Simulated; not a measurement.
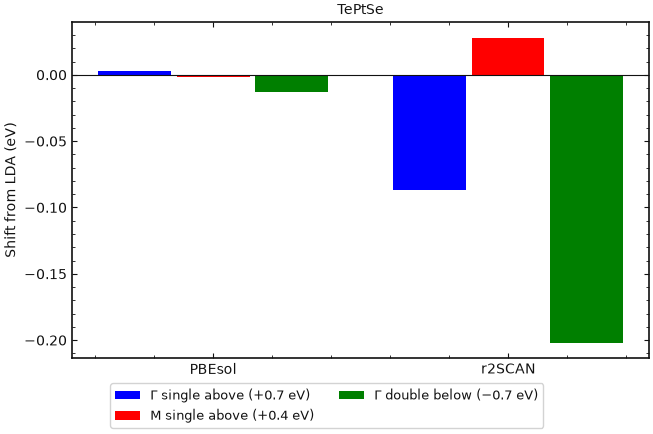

Levels near the Fermi level of TePtSe, space group P3m1 (No. 156), 3 atoms in the cell (a = 3.908 Å, c = 5.342 Å (hexagonal axes)), a metal, by three methods on one cell, as shifts from LDA. Each level is counted from the Fermi level of its run and named by k point, degeneracy (spin aside) and side; the legend gives its LDA energy. The cell is at −5 GPa in LDA.

Which method departs most from LDA, and how?

Answer. r2SCAN: it moves Γ single above by −0.09 eV, M single above by +0.03 eV and Γ double below by −0.20 eV. At these levels the other method stays within 0.01 eV of LDA.

```csv
method,Γ single above (eV),M single above (eV),Γ double below (eV)
LDA,0.71,0.43,−0.72
PBEsol,0.72,0.43,−0.73
r2SCAN,0.63,0.46,−0.92
```

Settings. LDA: all-electron LAPW, 8×8×5 k mesh, Fermi-Dirac smearing of 0.05 eV. PBEsol: all-electron LAPW, 8×8×5 k mesh, Fermi-Dirac smearing of 0.05 eV. r2SCAN: all-electron LAPW, 8×8×5 k mesh, Fermi-Dirac smearing of 0.05 eV. No run carries moments or holds spin-orbit coupling.

Spin-orbit coupling is left out, which matters for Pt, Te and Se. The cell comes from a database of computed structures, and whether it is the stable form of this composition wasn't checked. The Fermi levels are those of this mesh and smearing.

Wall time of the runs with 3 atoms in the input: LDA single point, 26 s on 2 threads of Intel Xeon Platinum 8259CL (Skylake/Cascade Lake); r2SCAN single point, 38 s on 2 threads of Intel Xeon Platinum 8259CL (Skylake/Cascade Lake); PBEsol single point, 40 s on 2 threads of Arm Neoverse V1. The times give a sense of scale, and aren't a controlled comparison. The hosts were shared with other jobs. The program was a development build.
